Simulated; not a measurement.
Consider VSi$_{15}$C$_{16}$ (cell charge +1, with a compensating background) (cell with a defect).

The calculation's input:

```
crystal:
  lattice:
    - [-4.3567947592, -4.3567947592, 4.3567947592]
    - [4.3567947592, -4.3567947592, -4.3567947592]
    - [4.3567947592, 4.3567947592, 4.3567947592]
  atoms:
    - { symbol: V, position: [0.25, 0.75, 0.25], spin: 2.0 }
    - { symbol: Si, position: [-8.56693e-05, 0.75, 0.501490282] }
    - { symbol: Si, position: [0.501490282, 0.4999143307, 0.25] }
    - { symbol: Si, position: [0.25, 0.4999143307, 0.501490282] }
    - { symbol: Si, position: [-0.001490282, 0.498509718, 0.7484240487] }
    - { symbol: Si, position: [0.75, 0.75, 0.75] }
    - { symbol: Si, position: [0.501490282, 0.75, -8.56693e-05] }
    - { symbol: Si, position: [-8.56693e-05, 0.001490282, 0.25] }
    - { symbol: Si, position: [0.75, 0.25, 0.25] }
    - { symbol: Si, position: [0.5000856693, 0.2515759513, 0.5000856693] }
    - { symbol: Si, position: [0.25, 0.25, 0.75] }
    - { symbol: Si, position: [-0.001490282, 0.2484240487, -0.001490282] }
    - { symbol: Si, position: [0.7484240487, 0.498509718, -0.001490282] }
    - { symbol: Si, position: [0.7515759513, 8.56693e-05, 0.5000856693] }
    - { symbol: Si, position: [0.5000856693, 8.56693e-05, 0.7515759513] }
    - { symbol: Si, position: [0.25, 0.001490282, -8.56693e-05] }
    - { symbol: C, position: [0.25, 0.4915400297, 0.25] }
    - { symbol: C, position: [-0.0007242698, 0.4992757302, 0.4991215862] }
    - { symbol: C, position: [0.5007242698, 0.249845856, 0.25] }
    - { symbol: C, position: [0.25, 0.249845856, 0.5007242698] }
    - { symbol: C, position: [0.0008784138, 0.250154144, 0.750154144] }
    - { symbol: C, position: [0.750154144, 0.5008784138, 0.750154144] }
    - { symbol: C, position: [0.4991215862, 0.4992757302, -0.0007242698] }
    - { symbol: C, position: [0.9915400297, 0.75, 0.25] }
    - { symbol: C, position: [0.749845856, 0.0007242698, 0.25] }
    - { symbol: C, position: [0.5084599703, 0.0084599703, 0.5084599703] }
    - { symbol: C, position: [0.25, 0.0007242698, 0.749845856] }
    - { symbol: C, position: [-0.0007242698, -0.0008784138, -0.0007242698] }
    - { symbol: C, position: [0.750154144, 0.250154144, 0.0008784138] }
    - { symbol: C, position: [0.749845856, 0.75, 0.5007242698] }
    - { symbol: C, position: [0.5007242698, 0.75, 0.749845856] }
    - { symbol: C, position: [0.25, 0.75, -0.0084599703] }
  host:
    lattice:
      - [0.0, 2.1783973796, 2.1783973796]
      - [2.1783973796, 0.0, 2.1783973796]
      - [2.1783973796, 2.1783973796, 0.0]
    atoms:
      - { symbol: Si, position: [0.25, 0.25, 0.25] }
      - { symbol: C, position: [0.0, 0.0, 0.0] }
total_charge: 1
basis:
  ecutwfc: 420
  xc_grid: 2
kpoints:
  mp_grid: { grid: [2, 2, 2], shift: [0.5, 0.5, 0.5] }
hamiltonian:
  xc: pbesol
scf:
  occupations: { method: gaussian, width: 0.02 }
  lower_state_search: "off"
output:
  forces: true
  stress: false
  eigenvalues: true
  populations: true
  charged_corrections:
    defect_position: [0.25, 0.75, 0.25]
    epsilon: [[10.4361, 0.0, 0.0], [0.0, 10.4361, 0.0], [0.0, 0.0, 10.4361]]
  write_density: true
  write_potential: true
  elf: true
  volumetric_format: npy
magnetization:
  spin_polarized: true
relax:
  adjacent_minimum: "off"
  f_tol: 0.03
  max_steps: 40
```

Run with:

```sh
dft run input.yaml --threads 8 --pin off --max-ram 16384MiB --backend cpu --events-out ev --progress --plain --runs-dir out
```

The fields are those of the run's last geometry, not of the input's.

The program warned that a starting moment wasn't kept; spin-polarised, but the moments vanished.

The calculation used an electronic-structure code, DFT PBEsol, scalar-relativistic, plane waves, PAW.

What will maps of the valence pseudo-density and electron localisation function show?

Si–C (1.89 Å): ρ at the midpoint is about 0.88 e/Å³; the ELF peaks at about 0.95 between the atoms: a covalent bond.
V–C (1.91 Å): ρ is about 0.97 e/Å³ halfway; the ELF peaks at about 0.85 in the valence shell of C, 0.6 Å from its nucleus, and is about 0.50 at the midpoint.

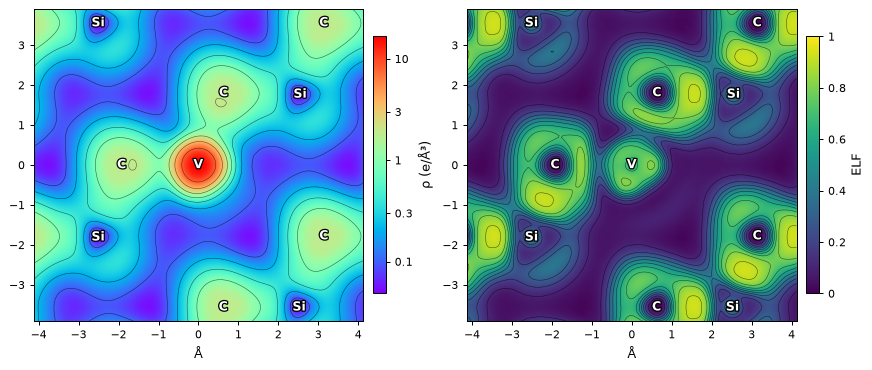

Computed valence pseudo-density and electron localisation function on the (101̄) plane of the calculation cell, in this order. 

The density is the valence pseudo-density of a PAW calculation; it isn't the true density close to the nuclei.

Timing: the PBEsol relaxation behind this (32 atoms in its input) took 27 s of wall time on 8 threads of Arm Neoverse N1, with a peak memory of 1 GiB. The machine was shared, so the time is rough. The program was a development build.
